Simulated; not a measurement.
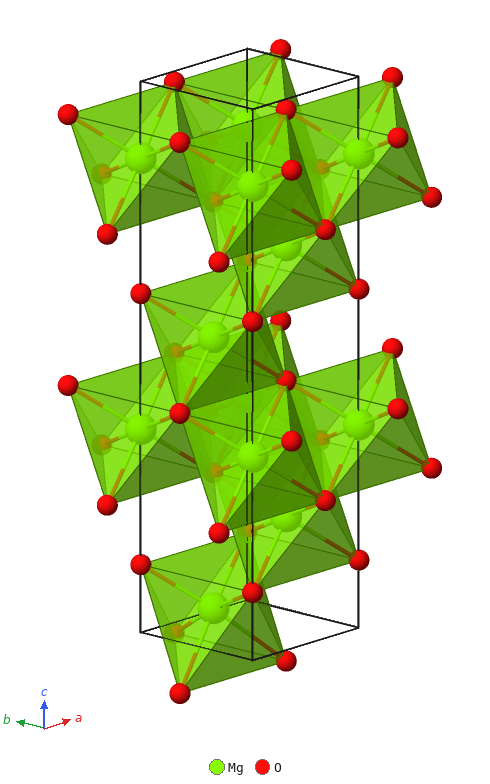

Polyhedral representation of a periodic structure, projected from a general direction. One conventional unit cell is framed, with atoms on its boundary repeated. Some neighbours outside the box are added.

MgO, space group P3m1 (No. 156), a = 3.02 Å, b = 3.02 Å, c = 15.04 Å, α = 90.00°, β = 90.00°, γ = 120.00°.

Results below were computed with DFT PBEsol, scalar-relativistic, plane waves, PAW; the settings were a basis cut at 420 eV, k-points about 0.27 Å⁻¹ apart, Gaussian smearing of 0.05 eV, no spin polarisation.

Classify it as metallic or gapped, with the value.

An insulator at this level, with a gap of 3.18 eV on the k-mesh (the true edges may lie between mesh points, so the gap can be somewhat smaller).

Give the pressure and its sign.

The computed pressure is -7.4 GPa (stretched: it would shrink).

The structure was taken from a measured structure from the Crystallography Open Database. The cell was then strained or its atoms displaced on purpose. It went into a calculation with the program.

At this level of theory the run's own cell isn't at rest (stretched, at -7 GPa and force components up to 1.1 eV/Å), so its distances can differ from those at equilibrium, the more so the softer the solid.

Timing: the PBEsol single point behind this (12 atoms in its input) needed 3.1 s of wall time on 2 threads of Intel Xeon 6975P-C (Granite Rapids), with a peak memory of 0.48 GiB. Command: `dft run input.yaml --threads 2 --pin off --max-ram 5120MiB --backend cpu --events-out ev --progress --plain --runs-dir out`. The host was shared, and the program was a development build.
